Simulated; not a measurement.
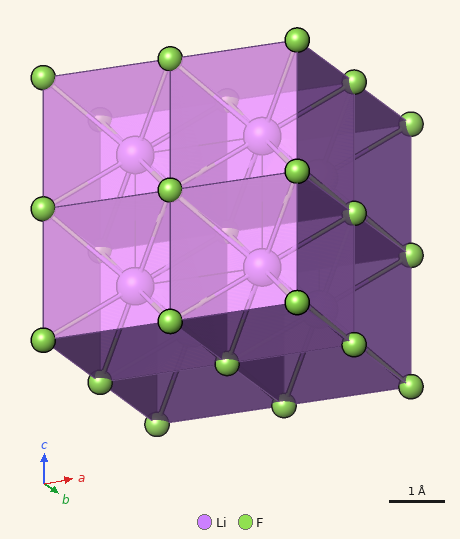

Reference structure: a symmetric starting cell of LiF. A polyhedral model of the cell of the calculation, seen from a free direction.

Computed with DFT PBE, scalar-relativistic, plane waves, PAW. Settings: plane-wave cutoff 420 eV; k-point mesh 10 × 10 × 10; occupations gaussian; smearing width 0.02 eV; no spin polarisation.

Change: The cell is strained by +5.9 % along a and −3.1 % across it (volume −0.6 %), the atoms keeping their fractional coordinates. No relaxation follows. The starting cell wasn't computed here and needn't be at equilibrium, so the pressure needn't be due to the change alone.

Question: What does the calculation give for the changed structure?

Answer: The space group (tolerance 0.01 Å) goes from Pm-3m (No. 221) to P4/mmm (No. 123). The pressure is 1.0 GPa (not all of it need come from the change, since the unchanged cell can be under pressure at this level too). The principal stresses (compression positive) are −15.6 GPa along a and 9.3 GPa across it. All forces vanish by symmetry.

Drawn alike, the variant:

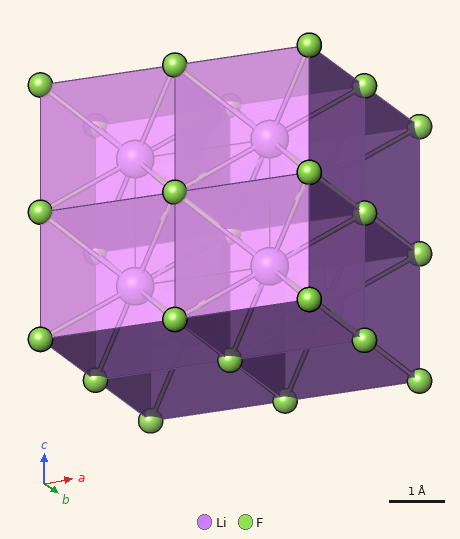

Run time: the PBE single point behind this (2 atoms in its input) took 4 s of wall time on one thread (processor not recorded). Launch command: `dft run input.yaml --threads 1 --pin off --max-ram 1331MiB --backend cpu --events-out ev --progress --plain --runs-dir out`. The program was a development build.
